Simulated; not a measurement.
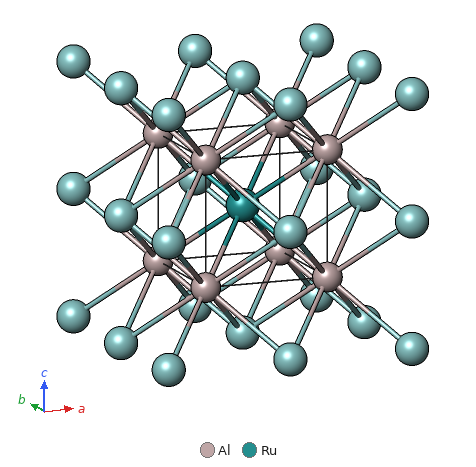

We look at a ball-and-stick model of the crystal slightly off an axis. The lines enclose the conventional unit cell; boundary atoms appear with their images. Bonds that leave the box are completed with the atoms at their other ends, in fainter colours. Cell: a = 3.00 Å, b = 3.00 Å, c = 3.00 Å, α = 90.00°, β = 90.00°, γ = 90.00°.

Provenance: a structure as deposited in the Crystallography Open Database. Earlier steps of the study may have refined or changed the cell and positions. The program was used for an electronic-structure calculation on it.

What is this?

Answer. Its composition is AlRu. Space group Pm-3m (No. 221), lattice primitive cubic. It belongs to the family called caesium chloride (CsCl, B2) type. Cell content: 1 Al, 1 Ru, that is 1 formula unit. Al sits among eight Ru in a cubic arrangement at about 2.6 Å. Ru bonds to eight Al in a cubic arrangement at about 2.6 Å. Not all metal-metal contacts are counted. The bonds build a three-dimensional framework.

Method used: DFT PBE, scalar-relativistic, plane waves, PAW. It ran with a 420 eV plane-wave basis, a 14×14×14 k-point grid, Gaussian smearing of 0.1 eV, no spin polarisation.

Metal or not?

Answer. A metal: bands cross the Fermi level.

List the Bader charges.

Answer. Al +1.91 e; Ru -1.91 e.

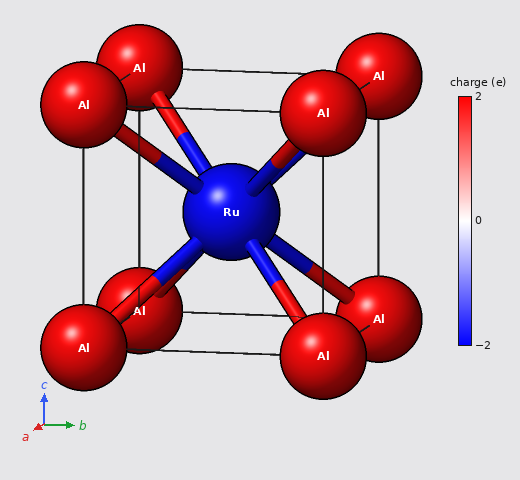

The atoms coloured by those charges. The run's cell of 2 atoms is drawn.

Do the forces and the stress vanish for this geometry?

Answer. Yes. All forces vanish to within 0.01 eV/Å. The pressure is 0.0 GPa, close to zero.

Run time: the PBE single point behind this (2 atoms in its input) took 18 s of wall time on one thread of Intel Xeon 6975P-C (Granite Rapids). The command was `dft run input.yaml --threads 1 --pin off --max-ram 2560MiB --backend cpu --events-out ev --progress --plain --runs-dir out`. The host was shared, so the time is rough. The program was a development build.
